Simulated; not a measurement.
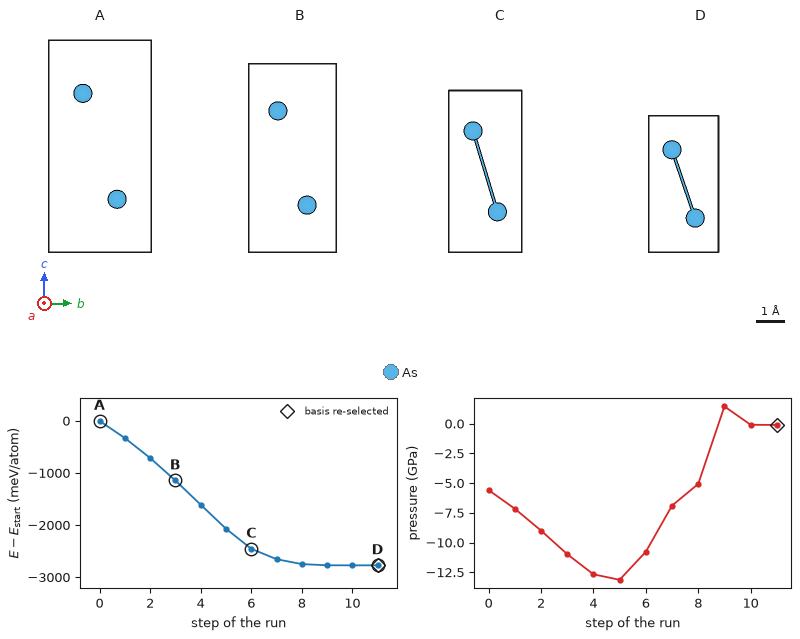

Frames of a relaxation of solid As (set up in P6_3/mmc) (coarse preliminary run), marked on the history of the run. The picture is a ball-and-stick view of the cell of the calculation, seen along the a axis.

Case: 6 of 6 Li taken out, relaxed.

The calculation used DFT PBE, scalar-relativistic, plane waves, PAW.

Input file:
```yaml
crystal:
  lattice:
    - [4.3613520577, 0.0, 0.0]
    - [-2.1806760288, 3.7770416768, 0.0]
    - [0.0, 0.0, 7.7940382136]
  atoms:
    - { symbol: As, position: [0.3333333333, 0.6666666667, 0.25] }
    - { symbol: As, position: [0.6666666667, 0.3333333333, 0.75] }
basis:
  ecutwfc: 420
kpoints:
  mp_grid: { grid: [6, 6, 4] }
hamiltonian:
  xc: pbe
scf:
  occupations: { method: gaussian, width: 0.1 }
output:
  forces: true
  stress: true
  eigenvalues: true
relax:
  adjacent_minimum: "off"
  f_tol: 0.0325
  max_steps: 70
  cell: { stress_tol: 0.24 }
```

Run as
```bash
dft run input.yaml --threads 2 --pin off --max-ram 5120MiB --backend cpu --events-out ev --progress --plain --runs-dir out
```

Q: Describe the path.

A: After 10 accepted moves (11 points after the start) the energy has fallen by 2770 meV per atom. All forces vanish by symmetry, so only the cell relaxes. Pressure: −5.58 GPa at the start and −0.10 GPa at the end. The SCF was repeated once at an unchanged geometry on a basis and grid sized afresh for the cell, which shifted the energy by 0.8 meV per atom at most. The atoms keep their places relative to the cell (all moves are under 0.005 Å). Cell: a = b 4.361 → 2.968 Å (−32.0 %), c 7.794 → 5.026 Å (−35.5 %). Volume −70.1 %. Among the contacts that change: As1–As2 4.640 → 3.042 Å, As1–As1 4.361 → 2.968 Å. The space group stays P6_3/mmc (No. 194). The run took 7.7 s on 2 threads of Intel(R) Xeon(R) 6975P-C (Granite Rapids) (shared host), peak memory 0.51 GiB. From step 0 to 3: volume −35.1 %, energy −1143 meV per atom. From step 3 to 6: volume −40.4 %, energy −1310 meV per atom. From step 6 to 11: volume −22.8 %, energy −317 meV per atom.

| step | E − E(0), meV/atom | pressure, GPa | volume, Å³/atom | note |
| --- | --- | --- | --- | --- |
| 0 | 0.00 | -5.58 | 64.196 |  |
| 1 | -328.61 | -7.15 | 56.014 |  |
| 2 | -711.26 | -8.98 | 48.494 |  |
| 3 | -1143.01 | -10.97 | 41.642 |  |
| 4 | -1607.19 | -12.66 | 35.440 |  |
| 5 | -2067.33 | -13.12 | 29.816 |  |
| 6 | -2452.72 | -10.77 | 24.820 |  |
| 7 | -2652.57 | -6.89 | 21.823 |  |
| 8 | -2746.50 | -5.06 | 20.549 |  |
| 9 | -2769.44 | 1.45 | 18.833 |  |
| 10 | -2770.86 | -0.09 | 19.167 |  |
| 11 | -2770.01 | -0.10 | 19.167 | same geometry, new basis |
